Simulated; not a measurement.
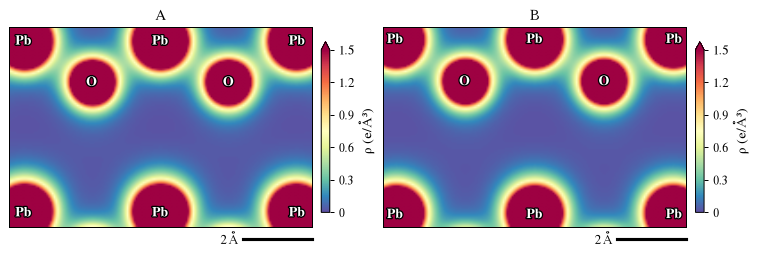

PbO. The valence charge density (pseudo) of two cells that differ in size, on the (010) plane of each (indices in the axes of the calculation cell), at one length scale and on one colour scale: B has 20.7 Å³ an atom and A 19.5.

All numbers below come from an electronic-structure code, Kohn-Sham DFT of a periodic cell, PBE, spin-orbit coupling, built-in PAW.

In a PAW calculation such maps are meaningful between the atoms, not at the nuclei.

**What changes from the larger cell to the smaller?**

From the larger cell to the smaller, the shortest Pb–O contact goes from 2.36 to 2.31 Å, and the density at its midpoint from 0.43 to 0.47 e/Å³; the pressure goes from −0.3 to 4.6 GPa; the Kohn–Sham gap goes from 1.4 eV to 1.3 eV.

Timing: of two timed runs behind this (PBE single point with spin-orbit coupling), the shorter needed 38 s of wall time and the longer 43 s, on 2 threads of Arm Neoverse N1. Shared hosts; development build.
